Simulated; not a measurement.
## Geometry relaxation of ZrW$_{17}$Se$_{36}$ (part 3 of 3)

ZrW$_{17}$Se$_{36}$ (defect cell, 54 atoms in the cell); DFT PBE, scalar-relativistic, plane waves, PAW; cutoff 420 eV, 3×3×1 k-mesh, Gaussian smearing of 0.05 eV, collinear spins. The structure derives from a Materials Project entry. The run did not end well.

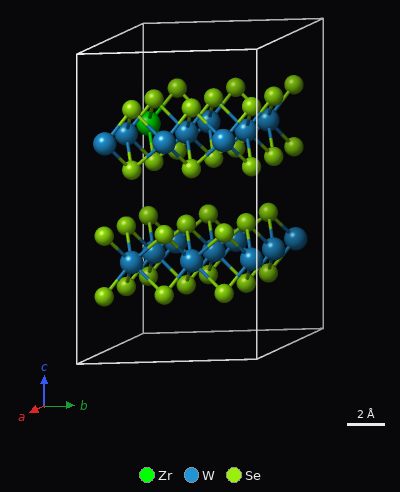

*The geometry at step 2 of the log (ball-and-stick view of the cell of the calculation, with the vacuum cut short, seen slightly off an axis).*

## The program's output, continued
```
SCF iter   1: F=—  HF=-377643.578584 eV  |F-HF|=—  |Δ(HF+E_count)|=         —  Δρ=5.31e-3 (↑5.31e-3 ↓4.79e-3)  dr2=8.93e-1  dr2_m=2.49e-1  M=-0.050 μB ∫|m|=0.134 μB  β_m=0.30  ethr=2.95e-3  ⟨swp⟩=5.0  Hψ=13336  notcnv=0  defer=91
preconditioner: auto → LDOS  [metal: Δε(μ)=0.038 eV  Ē_g=8.571 eV  σ=0.050 eV  W_gap=0.41  n_scr=472 (ndim 8)  ℏωp=14.7 eV  f_vac=0.459  D(μ)=15.57/eV (n_scr^D=50)]
spin=Collinear: LDOS preconditioning applied to the charge; magnetization (m = ρ↑ − ρ↓) channel mixes plain (no charge-response kernel on spin).
SCF iter   2: F=—  HF=-377643.587990 eV  |F-HF|=—  |Δ(HF+E_count)|=   9.41e-3  Δρ=3.57e-3 (↑3.57e-3 ↓3.30e-3)  dr2=3.86e-1  dr2_m=1.26e-1  M=-0.048 μB ∫|m|=0.108 μB  β_m=0.40  ethr=1.08e-4  ⟨swp⟩=2.0  Hψ=7073  notcnv=0  defer=756
SCF iter   3: F=—  HF=-377643.645686 eV  |F-HF|=—  |Δ(HF+E_count)|=   5.77e-2  Δρ=2.32e-3 (↑2.32e-3 ↓2.24e-3)  dr2=5.13e-1  dr2_m=4.90e-2  M=-0.047 μB ∫|m|=0.086 μB  β_m=0.42  ethr=4.67e-5  ⟨swp⟩=2.0  Hψ=6289  notcnv=0  defer=756
SCF iter   4: F=—  HF=-377643.638848 eV  |F-HF|=—  |Δ(HF+E_count)|=   6.84e-3  Δρ=6.27e-4 (↑5.55e-4 ↓6.27e-4)  dr2=4.52e-2  dr2_m=2.50e-3  M=-0.048 μB ∫|m|=0.061 μB  β_m=0.37  ethr=4.67e-5  ⟨swp⟩=2.0  Hψ=6242  notcnv=0  defer=756
SCF iter   5: F=—  HF=-377643.635668 eV  |F-HF|=—  |Δ(HF+E_count)|=   3.18e-3  Δρ=3.26e-4 (↑2.53e-4 ↓3.26e-4)  dr2=5.91e-3  dr2_m=6.26e-4  M=-0.049 μB ∫|m|=0.058 μB  β_m=0.45  ethr=5.47e-6  ⟨swp⟩=2.0  Hψ=6568  notcnv=0  defer=756
SCF iter   6: F=—  HF=-377643.636016 eV  |F-HF|=—  |Δ(HF+E_count)|=   3.48e-4  Δρ=1.15e-4 (↑9.21e-5 ↓1.15e-4)  dr2=1.78e-3  dr2_m=4.05e-5  M=-0.053 μB ∫|m|=0.059 μB  β_m=0.47  ethr=7.16e-7  ⟨swp⟩=2.0  Hψ=6623  notcnv=0  defer=756
SCF iter   7: F=—  HF=-377643.636185 eV  |F-HF|=—  |Δ(HF+E_count)|=   1.69e-4  Δρ=7.94e-5 (↑7.59e-5 ↓7.94e-5)  dr2=1.96e-3  dr2_m=5.35e-6  M=-0.056 μB ∫|m|=0.062 μB  β_m=0.37  ethr=2.15e-7  ⟨swp⟩=2.0  Hψ=6216  notcnv=0  defer=756
SCF iter   8: F=—  HF=-377643.636057 eV  |F-HF|=—  |Δ(HF+E_count)|=   1.28e-4  Δρ=3.38e-5 (↑3.24e-5 ↓3.38e-5)  dr2=1.74e-4  dr2_m=3.53e-6  M=-0.059 μB ∫|m|=0.065 μB  β_m=0.49  ethr=2.15e-7  ⟨swp⟩=2.0  Hψ=5918  notcnv=0  defer=756
SCF iter   9: F=—  HF=-377643.636075 eV  |F-HF|=—  |Δ(HF+E_count)|=   1.81e-5  Δρ=1.79e-5 (↑1.67e-5 ↓1.79e-5)  dr2=5.68e-5  dr2_m=2.04e-6  M=-0.067 μB ∫|m|=0.073 μB  β_m=0.48  ethr=2.10e-8  ⟨swp⟩=2.0  Hψ=6626  notcnv=0  defer=756
SCF iter  10: F=—  HF=-377643.636110 eV  |F-HF|=—  |Δ(HF+E_count)|=   3.51e-5  Δρ=1.59e-5 (↑1.45e-5 ↓1.59e-5)  dr2=3.65e-5  dr2_m=2.11e-6  M=-0.071 μB ∫|m|=0.078 μB  β_m=0.43  ethr=6.87e-9  ⟨swp⟩=2.0  Hψ=6418  notcnv=0  defer=756
SCF iter  11: F=—  HF=-377643.636112 eV  |F-HF|=—  |Δ(HF+E_count)|=   1.62e-6  Δρ=1.25e-5 (↑1.11e-5 ↓1.25e-5)  dr2=2.99e-6  dr2_m=2.26e-6  M=-0.076 μB ∫|m|=0.083 μB  β_m=0.56  ethr=4.42e-9  ⟨swp⟩=2.0  Hψ=6265  notcnv=0  defer=756
SCF iter  12: F=—  HF=-377643.636118 eV  |F-HF|=—  |Δ(HF+E_count)|=   6.52e-6  Δρ=1.23e-5 (↑1.17e-5 ↓1.23e-5)  dr2=1.66e-6  dr2_m=2.61e-6  M=-0.084 μB ∫|m|=0.091 μB  β_m=0.78  ethr=3.62e-10  ⟨swp⟩=3.0  Hψ=9379  notcnv=0  defer=756
SCF iter  13: F=—  HF=-377643.636126 eV  |F-HF|=—  |Δ(HF+E_count)|=         —  Δρ=1.33e-5 (↑1.30e-5 ↓1.33e-5)  dr2=3.83e-6  dr2_m=3.16e-6  M=-0.094 μB ∫|m|=0.103 μB  β_m=0.78  ethr=2.01e-10  ⟨swp⟩=3.0  Hψ=9544  notcnv=0  defer=756
Mixer restart at iter 13: flushing history
SCF iter  14: F=—  HF=-377643.636138 eV  |F-HF|=—  |Δ(HF+E_count)|=   1.23e-5  Δρ=1.66e-5 (↑1.61e-5 ↓1.66e-5)  dr2=5.18e-5  dr2_m=3.69e-6  M=-0.103 μB ∫|m|=0.112 μB  β_m=0.59  ethr=2.01e-10  ⟨swp⟩=3.0  Hψ=10446  notcnv=0  defer=756  recentre
SCF iter  15: F=—  HF=-377643.636135 eV  |F-HF|=—  |Δ(HF+E_count)|=   3.31e-6  Δρ=1.49e-5 (↑1.48e-5 ↓1.49e-5)  dr2=1.66e-5  dr2_m=3.74e-6  M=-0.104 μB ∫|m|=0.113 μB  β_m=0.58  ethr=2.01e-10  ⟨swp⟩=3.0  Hψ=10386  notcnv=0  defer=756
SCF iter  16: F=—  HF=-377643.636158 eV  |F-HF|=—  |Δ(HF+E_count)|=   2.25e-5  Δρ=1.73e-5 (↑1.72e-5 ↓1.73e-5)  dr2=4.41e-6  dr2_m=5.36e-6  M=-0.130 μB ∫|m|=0.142 μB  β_m=0.70  ethr=2.01e-10  ⟨swp⟩=3.0  Hψ=10657  notcnv=0  defer=756
SCF iter  17: F=—  HF=-377643.636142 eV  |F-HF|=—  |Δ(HF+E_count)|=   1.57e-5  Δρ=1.53e-5 (↑1.51e-5 ↓1.53e-5)  dr2=5.85e-8  dr2_m=4.37e-6  M=-0.114 μB ∫|m|=0.124 μB  β_m=0.68  ethr=2.01e-10  ⟨swp⟩=3.0  Hψ=10675  notcnv=0  defer=756
SCF iter  18: F=—  HF=-377643.636102 eV  |F-HF|=—  |Δ(HF+E_count)|=   3.97e-5  Δρ=8.20e-6 (↑7.62e-6 ↓8.20e-6)  dr2=3.95e-7  dr2_m=1.16e-6  M=-0.055 μB ∫|m|=0.059 μB  β_m=0.93  ethr=7.09e-12  ⟨swp⟩=5.0  Hψ=18665  notcnv=0  defer=756
SCF iter  19: F=—  HF=-377643.636092 eV  |F-HF|=—  |Δ(HF+E_count)|=   1.01e-5  Δρ=4.01e-6 (↑3.76e-6 ↓4.01e-6)  dr2=9.50e-7  dr2_m=2.20e-7  M=-0.021 μB ∫|m|=0.024 μB  β_m=0.96  ethr=7.09e-12  ⟨swp⟩=5.0  Hψ=15557  notcnv=0  defer=756
SCF iter  20: F=—  HF=-377643.636091 eV  |F-HF|=—  |Δ(HF+E_count)|=   9.46e-7  Δρ=2.87e-6 (↑2.84e-6 ↓2.87e-6)  dr2=6.27e-7  dr2_m=1.21e-7  M=-0.014 μB ∫|m|=0.017 μB  β_m=0.98  ethr=7.09e-12  ⟨swp⟩=3.6  Hψ=13090  notcnv=0  defer=756
SCF iter  21: F=—  HF=-377643.636091 eV  |F-HF|=—  |Δ(HF+E_count)|=   4.06e-7  Δρ=2.12e-6 (↑2.12e-6 ↓1.99e-6)  dr2=3.31e-7  dr2_m=5.91e-8  M=-0.009 μB ∫|m|=0.013 μB  β_m=0.96  ethr=7.09e-12  ⟨swp⟩=3.0  Hψ=10762  notcnv=0  defer=756
SCF iter  22: F=—  HF=-377643.636091 eV  |F-HF|=—  |Δ(HF+E_count)|=   2.01e-7  Δρ=1.53e-6 (↑1.53e-6 ↓1.47e-6)  dr2=1.30e-7  dr2_m=3.60e-8  M=-0.005 μB ∫|m|=0.010 μB  β_m=0.98  ethr=7.09e-12  ⟨swp⟩=3.0  Hψ=10652  notcnv=0  defer=756
SCF iter  23: F=—  HF=-377643.636091 eV  |F-HF|=—  |Δ(HF+E_count)|=   1.17e-8  Δρ=1.35e-6 (↑1.35e-6 ↓1.34e-6)  dr2=1.33e-7  dr2_m=2.56e-8  M=-0.003 μB ∫|m|=0.008 μB  β_m=0.99  ethr=7.09e-12  ⟨swp⟩=4.0  Hψ=14694  notcnv=0
iter 24 did not close the SCF: its close was put off for a magnetic moment that had not settled (scf_convergence_deferred on its scf_iter line)
SCF iter  24: F=-377643.636091 eV  HF=-377643.636091 eV  |F-HF|=2.05e-8  |Δ(HF+E_count)|=   6.69e-9  Δρ=1.09e-6 (↑1.09e-6 ↓1.09e-6)  dr2=1.22e-8  dr2_m=2.18e-8  M=-0.002 μB ∫|m|=0.008 μB  β_m=1.00  ethr=7.09e-12  ⟨swp⟩=2.0  Hψ=13979  notcnv=0
iter 25 did not close the SCF: its close was put off for a magnetic moment that had not settled (scf_convergence_deferred on its scf_iter line)
SCF iter  25: F=-377643.636091 eV  HF=-377643.636091 eV  |F-HF|=3.61e-8  |Δ(HF+E_count)|=   4.12e-8  Δρ=1.06e-6 (↑1.04e-6 ↓1.06e-6)  dr2=6.49e-8  dr2_m=1.82e-8  M=-0.001 μB ∫|m|=0.007 μB  β_m=1.00  ethr=1.48e-12  ⟨swp⟩=1.0  Hψ=14758  notcnv=0
iter 26 did not close the SCF: its close was put off for a magnetic moment that had not settled (scf_convergence_deferred on its scf_iter line)
SCF iter  26: F=-377643.636091 eV  HF=-377643.636091 eV  |F-HF|=3.20e-9  |Δ(HF+E_count)|=   1.01e-7  Δρ=8.35e-7 (↑7.86e-7 ↓8.35e-7)  dr2=2.08e-8  dr2_m=1.10e-8  M=0.001 μB ∫|m|=0.005 μB  β_m=1.00  ethr=1.48e-12  ⟨swp⟩=1.0  Hψ=18029  notcnv=0
iter 27 did not close the SCF: its close was put off for a magnetic moment that had not settled (scf_convergence_deferred on its scf_iter line)
SCF iter  27: F=-377643.636091 eV  HF=-377643.636091 eV  |F-HF|=1.26e-8  |Δ(HF+E_count)|=   5.52e-8  Δρ=8.33e-7 (↑8.18e-7 ↓8.33e-7)  dr2=3.06e-8  dr2_m=1.11e-8  M=0.003 μB ∫|m|=0.005 μB  β_m=1.00  ethr=1.48e-12  ⟨swp⟩=1.0  Hψ=15672  notcnv=0
iter 28 did not close the SCF: its close was put off for a magnetic moment that had not settled (scf_convergence_deferred on its scf_iter line)
SCF iter  28: F=-377643.636091 eV  HF=-377643.636091 eV  |F-HF|=1.68e-8  |Δ(HF+E_count)|=   2.22e-7  Δρ=1.03e-6 (↑1.02e-6 ↓1.03e-6)  dr2=1.74e-8  dr2_m=1.88e-8  M=0.007 μB ∫|m|=0.008 μB  β_m=1.00  ethr=1.48e-12  ⟨swp⟩=1.0  Hψ=18795  notcnv=0
iter 29 did not close the SCF: its close was put off for a magnetic moment that had not settled (scf_convergence_deferred on its scf_iter line)
SCF iter  29: F=-377643.636091 eV  HF=-377643.636091 eV  |F-HF|=5.82e-9  |Δ(HF+E_count)|=   1.69e-7  Δρ=1.29e-6 (↑1.25e-6 ↓1.29e-6)  dr2=4.07e-8  dr2_m=2.76e-8  M=0.009 μB ∫|m|=0.010 μB  β_m=1.00  ethr=1.48e-12  ⟨swp⟩=1.0  Hψ=15678  notcnv=0
```

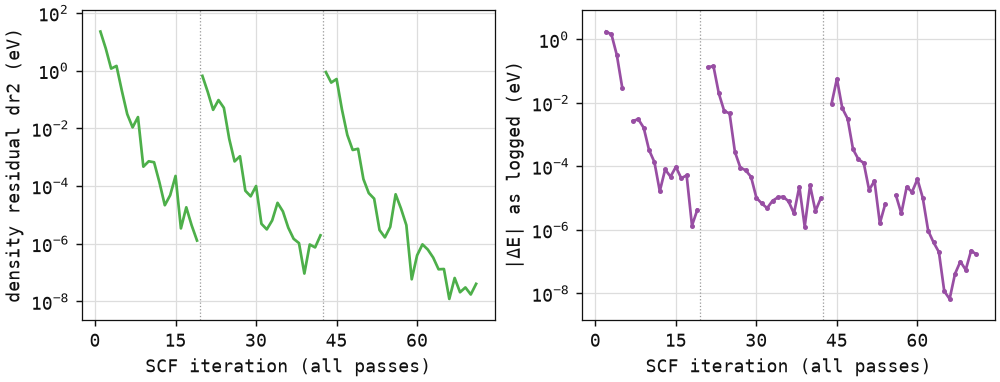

*Convergence of the self-consistent field: density residual dr2 and size of the energy change against the SCF iteration. Dotted lines part the SCF passes that the log prints in full.*

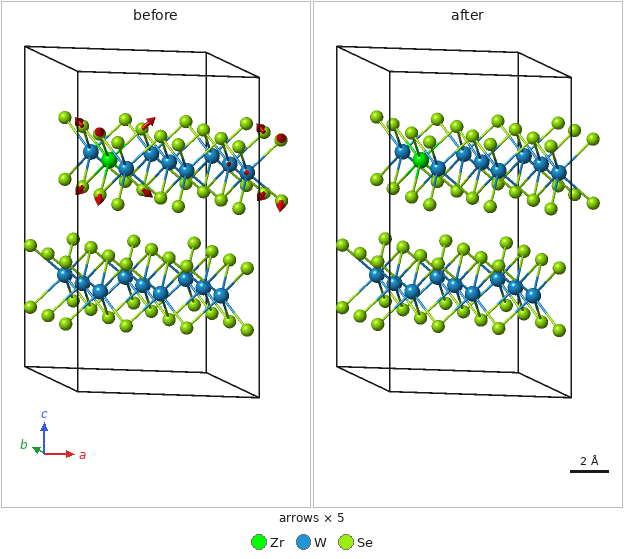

*Before (left) and after (right) the relaxation, at one scale (ball-and-stick view of the cell of the calculation, with the vacuum cut short (origin shifted), with bonded neighbours outside it, seen slightly off an axis). The red arrows give the displacements, magnified 5 times.*

The run was cut off at its time limit before the relaxation converged, so the last structure is only a point on the way. The atom that moves furthest is Se22 (0.19 Å). Largest moves by element: Se 0.19 Å, W 0.04 Å, Zr 0.03 Å. The cell stays as it was. Among the contacts that change: Zr1–Se22 2.423 → 2.643 Å, Zr1–Se40 2.500 → 2.657 Å, Zr1–Se19 2.521 → 2.670 Å, Zr1–Se21 2.536 → 2.676 Å. Among the angles that change: Se22–W5–Se26 83.3° → 78.3°, Se19–W2–Se37 80.4° → 85.0°, Zr1–Se22–W5 83.6° → 79.6°. After 1 geometry step the energy has fallen by 0.952 eV per cell of the calculation. Largest force component: 2.4 eV/Å at the start, 0.31 eV/Å at the end. (Atoms are counted from 1 in the order of the input.)

## Trajectory as extended XYZ (Å, eV, eV/Å), 2 frames, from step=1 to step=2
```
54
Lattice="9.9536 0.0000 0.0000 -4.9768 8.6200 0.0000 0.0000 0.0000 24.0685" Properties=species:S:1:pos:R:3:forces:R:3 step=1 energy=-377642.65927
Zr    1.6977    0.9763    3.4174   -1.0267  -0.6442  -0.7679
W     0.0000    3.8311    3.4066   -0.2827   0.2368   0.1532
W    -1.6589    6.7045    3.4066    0.0101  -0.3584   0.4126
W     4.9768    0.9578    3.4066    0.3241  -0.0074  -0.1516
W     3.3179    3.8311    3.4066    0.1271   0.5628  -0.2734
W     1.6589    6.7045    3.4066    0.0142   0.0108  -0.0567
W     8.2946    0.9578    3.4066   -0.5070   0.0862   0.0004
W     6.6357    3.8311    3.4066    0.0178  -0.0119  -0.0263
W     4.9768    6.7045    3.4066   -0.3354  -0.5705   0.1729
W     0.0000    1.9156   20.6619    0.0013   0.0007   0.0266
W    -1.6589    4.7889   20.6619    0.0011   0.0006   0.0320
W    -3.3179    7.6623   20.6619    0.0010   0.0004   0.0249
W     3.3178    1.9156   20.6619   -0.0026  -0.0013   0.0302
W     1.6589    4.7889   20.6619    0.0017  -0.0014   0.0285
W     0.0000    7.6623   20.6619    0.0000   0.0021   0.0290
W     6.6357    1.9156   20.6619    0.0008  -0.0026   0.0315
W     4.9768    4.7889   20.6619   -0.0014   0.0019   0.0320
W     3.3179    7.6623   20.6619   -0.0003   0.0002   0.0309
Se    0.0111    1.8854    5.0559   -1.1495   0.9219   1.2281
Se   -1.6589    4.7889    5.0687    0.0000   0.0061   0.2397
Se   -3.3636    7.6851    5.0824    0.4698  -1.3888   0.9646
Se    3.2648    1.9136    5.0099    2.0608   0.8757   2.4024
Se    1.6589    4.7889    5.0687    0.0152  -0.0500   0.2853
Se    0.0000    7.6623    5.0687   -0.0718   0.0779   0.2864
Se    6.6357    1.9156    5.0687   -0.0390   0.0080   0.2238
Se    4.9768    4.7889    5.0687   -0.0076  -0.0356   0.2192
Se    3.3179    7.6623    5.0687   -0.0174   0.0094   0.2510
Se    1.6589    0.9578   22.3250   -0.0006  -0.0011   0.2518
Se    0.0000    3.8311   22.3250   -0.0028  -0.0121   0.2454
Se   -1.6589    6.7045   22.3250   -0.0127   0.0040   0.2458
Se    4.9768    0.9578   22.3250   -0.0059   0.0048   0.2439
Se    3.3179    3.8311   22.3250    0.0011  -0.0072   0.2435
Se    1.6589    6.7045   22.3250    0.0011   0.0006   0.2334
Se    8.2946    0.9578   22.3250    0.0077   0.0083   0.2456
Se    6.6357    3.8311   22.3250    0.0005   0.0003   0.2401
Se    4.9768    6.7045   22.3250    0.0118   0.0028   0.2457
Se    0.0050    1.9178    1.7919   -0.9133   0.4853  -1.4057
Se   -1.6589    4.7889    1.7435    0.0385   0.0126  -0.1094
Se   -3.3190    7.6464    1.8121    0.0420  -0.8568  -1.6625
Se    3.3079    1.9174    1.7526    1.2266   0.6118  -1.4110
Se    1.6589    4.7889    1.7435    0.0166  -0.0538  -0.1728
Se    0.0000    7.6623    1.7435   -0.0580   0.0566  -0.1659
Se    6.6357    1.9156    1.7435   -0.0150  -0.0059  -0.0965
Se    4.9768    4.7889    1.7435   -0.0067  -0.0213  -0.1097
Se    3.3179    7.6623    1.7435    0.0663   0.0421  -0.1830
Se    1.6589    0.9578   18.9998    0.0003   0.0002  -0.3002
Se    0.0000    3.8311   18.9998   -0.0002  -0.0003  -0.3009
Se   -1.6589    6.7045   18.9998   -0.0004   0.0000  -0.3007
Se    4.9768    0.9578   18.9998    0.0002  -0.0003  -0.3014
Se    3.3179    3.8311   18.9998   -0.0003   0.0004  -0.3014
Se    1.6589    6.7045   18.9998    0.0000   0.0000  -0.2998
Se    8.2946    0.9578   18.9998   -0.0004   0.0002  -0.3011
Se    6.6357    3.8311   18.9998    0.0002   0.0002  -0.3016
Se    4.9768    6.7045   18.9998    0.0000  -0.0005  -0.3009
54
Lattice="9.9536 0.0000 0.0000 -4.9768 8.6200 0.0000 0.0000 0.0000 24.0685" Properties=species:S:1:pos:R:3:forces:R:3 step=2 energy=-377643.61173
Zr    1.6727    0.9651    3.4079   -0.0245  -0.0179   0.0725
W    -0.0272    3.8482    3.4108   -0.0140   0.1175   0.0627
W    -1.6611    6.6731    3.4184    0.1216  -0.0840  -0.0016
W     5.0031    0.9644    3.4010    0.0741   0.0828   0.1090
W     3.3351    3.8580    3.3992    0.1086  -0.0361   0.1197
W     1.6573    6.7056    3.4059   -0.0419  -0.0125   0.0526
W     8.2585    0.9747    3.4074   -0.0759   0.0015   0.0866
W     6.6374    3.8304    3.4088   -0.0566  -0.0049   0.0457
W     4.9696    6.6630    3.4122   -0.0014  -0.0440   0.0590
W     0.0003    1.9154   20.6614   -0.0030   0.0001  -0.0387
W    -1.6588    4.7890   20.6620   -0.0008  -0.0005  -0.0442
W    -3.3178    7.6626   20.6613   -0.0009  -0.0022  -0.0377
W     3.3175    1.9153   20.6617    0.0039   0.0018  -0.0399
W     1.6590    4.7885   20.6618   -0.0014   0.0005  -0.0447
W    -0.0003    7.6625   20.6618   -0.0012  -0.0015  -0.0451
W     6.6358    1.9153   20.6619   -0.0004   0.0023  -0.0440
W     4.9766    4.7891   20.6620    0.0012  -0.0012  -0.0443
W     3.3182    7.6625   20.6620    0.0014   0.0001  -0.0459
Se   -0.0945    1.9667    5.1411    0.0960  -0.0658  -0.2390
Se   -1.6665    4.7838    5.1009    0.0153  -0.0074   0.0113
Se   -3.3244    7.5547    5.1503   -0.0135   0.1278  -0.2805
Se    3.4012    1.9698    5.1372   -0.0120  -0.0234  -0.1868
Se    1.6591    4.7847    5.0865   -0.0128  -0.0081  -0.0873
Se   -0.0070    7.6700    5.0875    0.0031  -0.0157  -0.0748
Se    6.6281    1.9236    5.0962   -0.0130  -0.0362  -0.0229
Se    4.9808    4.7771    5.0967   -0.0439  -0.0021  -0.0117
Se    3.3162    7.6645    5.0833    0.0478   0.0256  -0.0539
Se    1.6588    0.9576   22.3439    0.0001   0.0002  -0.0803
Se   -0.0002    3.8299   22.3434    0.0012   0.0079  -0.0873
Se   -1.6602    6.7050   22.3435    0.0078  -0.0027  -0.0877
Se    4.9761    0.9583   22.3434    0.0052  -0.0046  -0.0867
Se    3.3179    3.8304   22.3433   -0.0013   0.0070  -0.0866
Se    1.6590    6.7045   22.3424    0.0001   0.0003  -0.0737
Se    8.2955    0.9586   22.3435   -0.0054  -0.0050  -0.0865
Se    6.6357    3.8311   22.3430    0.0001  -0.0001  -0.0822
Se    4.9780    6.7049   22.3435   -0.0076  -0.0022  -0.0868
Se   -0.0864    1.9664    1.6929    0.0701  -0.0658   0.1579
Se   -1.6624    4.7877    1.7277   -0.0097   0.0138   0.0130
Se   -3.3183    7.5567    1.7015   -0.0340   0.1214   0.1147
Se    3.4074    1.9685    1.6629   -0.1210  -0.0524   0.3106
Se    1.6553    4.7847    1.7327   -0.0322  -0.0005   0.0419
Se   -0.0100    7.6638    1.7357   -0.0261  -0.0248   0.0566
Se    6.6325    1.9241    1.7246   -0.0006  -0.0099  -0.0351
Se    4.9842    4.7817    1.7239   -0.0078   0.0205  -0.0180
Se    3.3255    7.6667    1.7361    0.0046  -0.0001   0.0811
Se    1.6590    0.9578   18.9768    0.0003   0.0003   0.0810
Se   -0.0001    3.8311   18.9771    0.0000   0.0009   0.0841
Se   -1.6589    6.7044   18.9771    0.0010  -0.0005   0.0836
Se    4.9768    0.9578   18.9771   -0.0002   0.0002   0.0848
Se    3.3179    3.8311   18.9771    0.0001  -0.0001   0.0848
Se    1.6590    6.7045   18.9775    0.0003   0.0001   0.0856
Se    8.2946    0.9578   18.9771    0.0000  -0.0006   0.0843
Se    6.6357    3.8311   18.9773    0.0001   0.0000   0.0869
Se    4.9768    6.7044   18.9771   -0.0008   0.0001   0.0839
```

## What the run reported

| quantity | value |
| --- | --- |
| outcome | stopped at the time limit |
| hardware | 8 threads of Arm Neoverse V2, 24 GiB of memory available, shared host |
| wall time | 44 min (CPU time 5.7 h) |
| peak memory | 12 GiB |

The run was cut off by its time limit, so the output is incomplete. Notes on the run: a screening estimate came out negative during mixing; starting moments were lost or changed.
